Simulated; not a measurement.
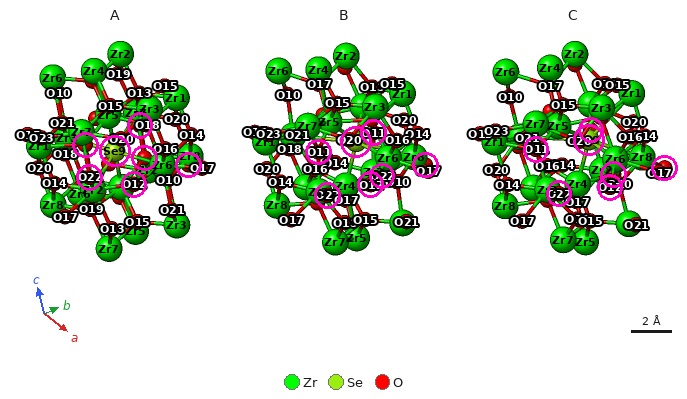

3 geometries from a converged minimum-energy path of a defect cell of composition Zr$_{8}$SeO$_{14}$ (23 atoms in the cell), shuffled. A ball-and-stick model of the atoms within 5.3 Å of the middle of the path, seen slightly off an axis. The atoms that move most are ringed. Bonds to atoms that aren't drawn are left out.

Computed with DFT PBE, scalar-relativistic, plane waves, PAW. Run with plane-wave cutoff 420 eV; k-point mesh 2 × 2 × 2; Gaussian smearing 0.02 eV; 5 movable images; climbing image.

Which of them lies highest in energy?

A. In order along the path, whose images run from 0 to 6: C (image 0, 0.00 eV), B (image 1, +0.56 eV), A (image 3, +1.86 eV). The Se atom travels furthest, 2.22 Å from end to end, roughly along [−1 −3 −2], on a path that bends up to 0.20 Å away from the straight line. It doesn't move alone: O (1.13 Å), O (1.13 Å) move with it.

Limits of the set-up: the periodic images lie only 7.2 Å apart, so the values are limited by the cell's size.

The run took 35 min on 4 threads of AMD EPYC (Zen 3), on a shared host, peak memory 2.1 GiB.
